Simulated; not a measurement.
Input

```
crystal:
  lattice:
    - [3.38, 0.0, 0.0]
    - [0.0, 3.79, 0.0]
    - [0.0, 0.0, 8.03]
  atoms:
    - { symbol: Ti, position: [0.0, 0.5, 0.122] }
    - { symbol: Ti, position: [0.5, 0.0, 0.878] }
    - { symbol: Cl, position: [0.5, 0.5, 0.32] }
    - { symbol: Cl, position: [0.0, 0.0, 0.68] }
    - { symbol: O, position: [0.5, 0.5, 0.935] }
    - { symbol: O, position: [0.0, 0.0, 0.065] }
scf:
  occupations: { method: gaussian, width: 0.05 }
output:
  forces: true
  stress: true
  write_density: true
  write_potential: true
  elf: true
  volumetric_format: npy
hamiltonian:
  xc: pbesol
relax:
  f_tol: 0.003
kpoints:
  mp_grid: { grid: [12, 12, 4] }
```

Run with:

```sh
dft run input.yaml --threads 4 --pin off --max-ram 12288MiB --backend cpu --events-out ev --progress --plain --runs-dir out
```

Below, planes, directions and counts refer to the conventional cell (a = 3.38 Å, b = 3.79 Å, c = 8.03 Å, α = 90.00°, β = 90.00°, γ = 90.00°).

The fields are those of the relaxed geometry.

Space group Pmmn; computed pressure about 2 GPa in this cell; computed without spin polarisation.

These are results of DFT PBEsol, scalar-relativistic, plane waves, PAW, not measurements.

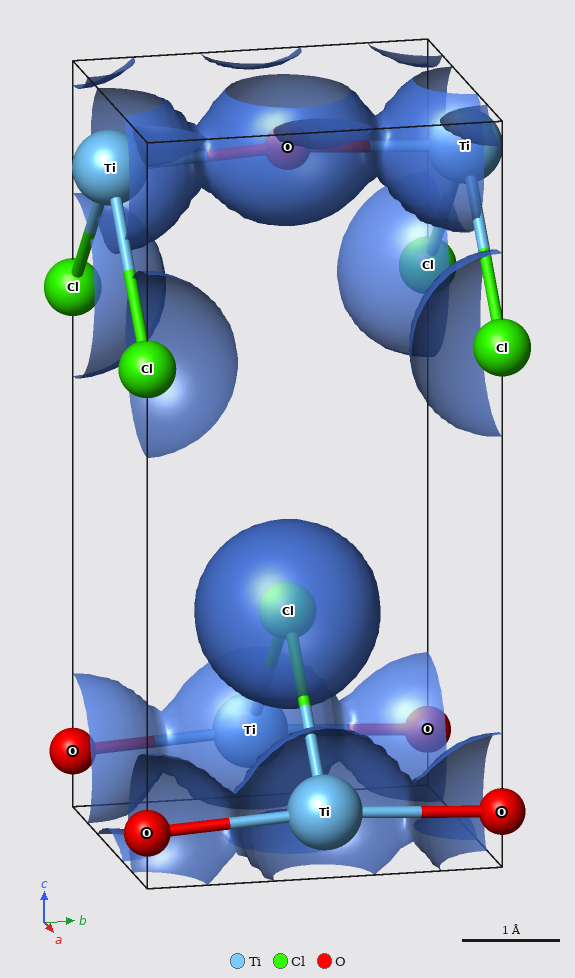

TiClO. Isosurface of the valence electron density at 0.6 e/Å³ (blue), seen slightly off an axis. Sticks mark near contacts.

In a PAW calculation such maps are meaningful between the atoms, not at the nuclei.

What does this surface tell about the bonding?

At this value the density is joined into chains; it holds about 75 % of the electrons treated as valence (semicore included). It bridges the shortest Ti–O (1.90 Å) contacts, where the density stays above the isovalue. It is pinched off along the shortest Ti–Cl (2.42 Å), Ti–Ti (2.91 Å) and Ti–O (2.14 Å) contacts. On the grid the lowest density along these lines, outside the cores, is 0.78 e/Å³ (Ti–O, 1.90 Å), 0.4 e/Å³ (Ti–Cl, 2.42 Å), 0.22 e/Å³ (Ti–Ti, 2.91 Å) and 0.45 e/Å³ (Ti–O, 2.14 Å).

The PBEsol relaxation behind this (6 atoms in its input) took 51 s on 4 threads of Intel Xeon Platinum 8375C (Ice Lake), with a peak memory of 0.82 GiB. The host was shared, so the time is rough. The program was a development build.
